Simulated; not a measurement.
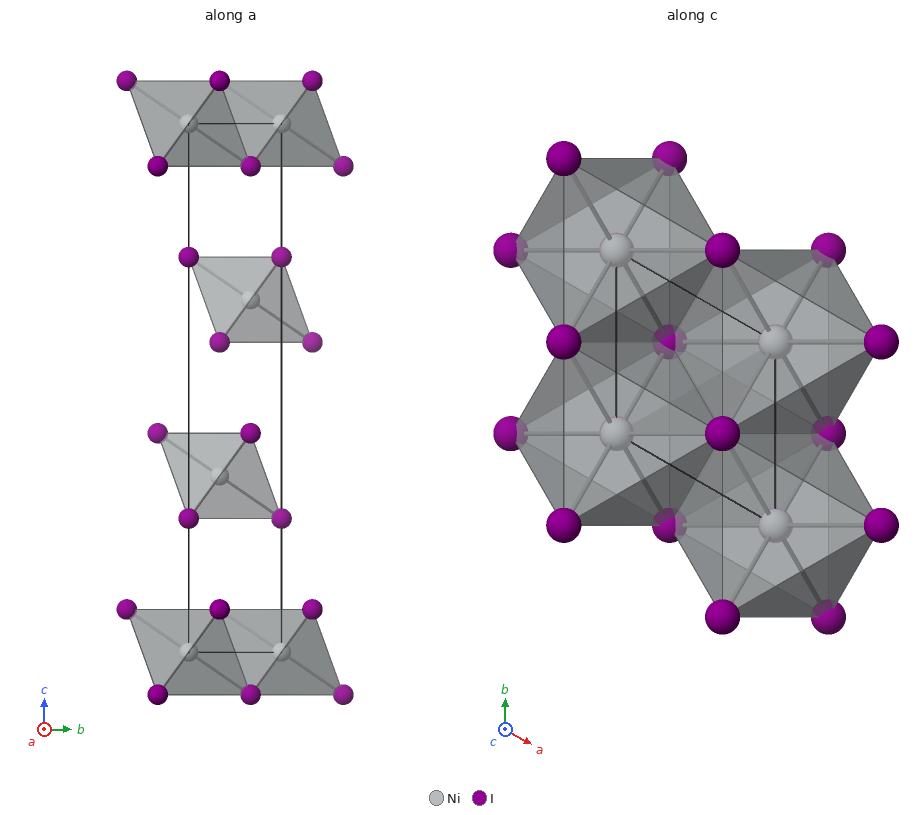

Polyhedral drawing of the structure, looking along the a axis and along the c axis. The box is the conventional unit cell; atoms on or close to its faces, edges and corners are drawn wherever they repeat. A few atoms beyond the faces are included.

NiI2, space group R-3m (No. 166), a = 3.92 Å, b = 3.92 Å, c = 19.35 Å, α = 90.00°, β = 90.00°, γ = 120.00°.

Electronic-structure method: unnamed code, DFT PBE+U, scalar-relativistic, plane waves, PAW. Parameters: plane waves to 420 eV, k-points about 0.24 Å⁻¹ apart, Gaussian smearing of 0.05 eV, U_eff = 6.20 eV on Ni d, collinear spins. The state is ferromagnetic, in a cell of 3 atoms.

Question: Classify it as metallic or gapped, with the value.

Answer: A semiconductor at this level, with a gap of 1.18 eV on the k-mesh (the true edges may lie between mesh points, so the gap can be somewhat smaller).

It goes back to a structure as deposited in the Crystallography Open Database. It was relaxed at fixed volume with DFT PBE+U, scalar-relativistic, plane waves, PAW.

Run time: a run of the PBE+U fixed-volume relaxation behind this (3 atoms in its input) needed 21 s of wall time on 4 threads of Arm Neoverse V2, with a peak memory of 0.7 GiB. The host was shared, so the time is rough. The program was a development build.
